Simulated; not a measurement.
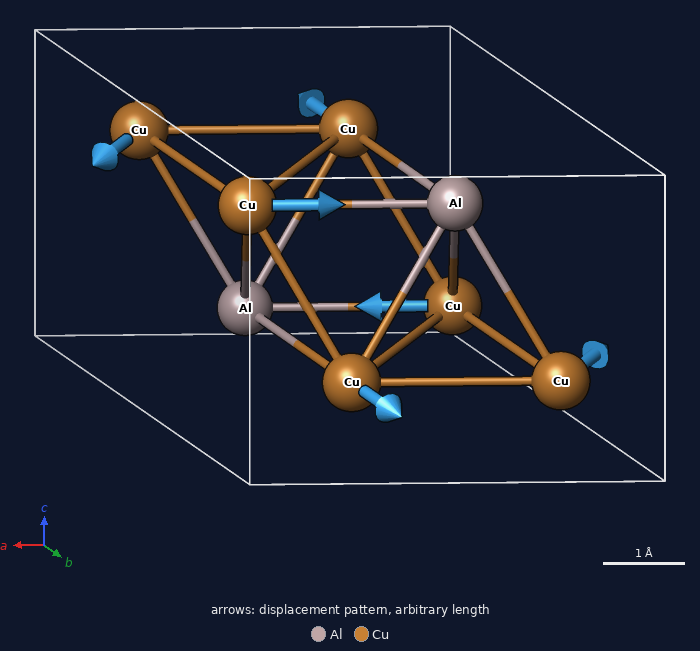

One vibrational mode of solid AlCu3 at the zone centre. The blue arrows are the displacements of the atoms (eigenvector over the root of the mass), of arbitrary overall length and sign. The picture is a ball-and-stick view of the cell of the calculation, seen from a free direction.

Method: DFT PBEsol, scalar-relativistic, plane waves, PAW.

Input file:
```yaml
crystal:
  lattice:
    - [5.14460007, 0.0, 0.0]
    - [-2.572300035, 4.4553543529, 0.0]
    - [0.0, 0.0, 4.1761331336]
  atoms:
    - { symbol: Al, position: [0.6666666667, 0.3333333333, 0.25] }
    - { symbol: Al, position: [0.3333333333, 0.6666666667, 0.75] }
    - { symbol: Cu, position: [0.3305652769, 0.1652826384, 0.75] }
    - { symbol: Cu, position: [0.8347173616, 0.1652826384, 0.75] }
    - { symbol: Cu, position: [0.8347173616, 0.6694347231, 0.75] }
    - { symbol: Cu, position: [0.6694347231, 0.8347173616, 0.25] }
    - { symbol: Cu, position: [0.1652826384, 0.8347173616, 0.25] }
    - { symbol: Cu, position: [0.1652826384, 0.3305652769, 0.25] }
basis:
  ecutwfc: 420
kpoints:
  mp_grid: { grid: [12, 12, 8] }
hamiltonian:
  xc: pbesol
scf:
  occupations: { method: fermi_dirac, width: 0.15 }
output:
  eigenvalues: true
phonons:
  method: dfpt
  eigenvectors: true
  qmesh: [2, 2, 4]
  temperatures: { t_max: 1000, t_step: 100 }
  qpath:
    path:
      - [[0.0, 0.0, 0.0], [0.5, 0.0, 0.0], [0.33333333, 0.33333333, 0.0], [0.0, 0.0, 0.0], [0.0, 0.0, 0.5], [0.5, 0.0, 0.5], [0.33333333, 0.33333333, 0.5], [0.0, 0.0, 0.5]]
      - [[0.5, 0.0, 0.5], [0.5, 0.0, 0.0]]
      - [[0.33333333, 0.33333333, 0.5], [0.33333333, 0.33333333, 0.0]]
    npoints: 8
```

Run as
```bash
dft run input.yaml --threads 4 --pin off --max-ram 12288MiB --backend cpu --events-out ev --progress --plain --runs-dir out
```

The frequencies depend somewhat on the k-mesh and the smearing.

> What mode is this, and where does it lie in the spectrum?

This is the A₂g mode at 130 cm⁻¹, optical level 2 of 14, counted from below, silent by symmetry (neither infrared- nor Raman-active). The Al atoms stay at rest; atoms of one kind move against one another, with no net shift of their sublattice.

Cost: a run of the PBEsol phonon calculation behind this took 58 min (wall time) on 4 threads of Arm Neoverse V2, with a peak memory of 8.2 GiB. The host was shared, and the program was a development build.
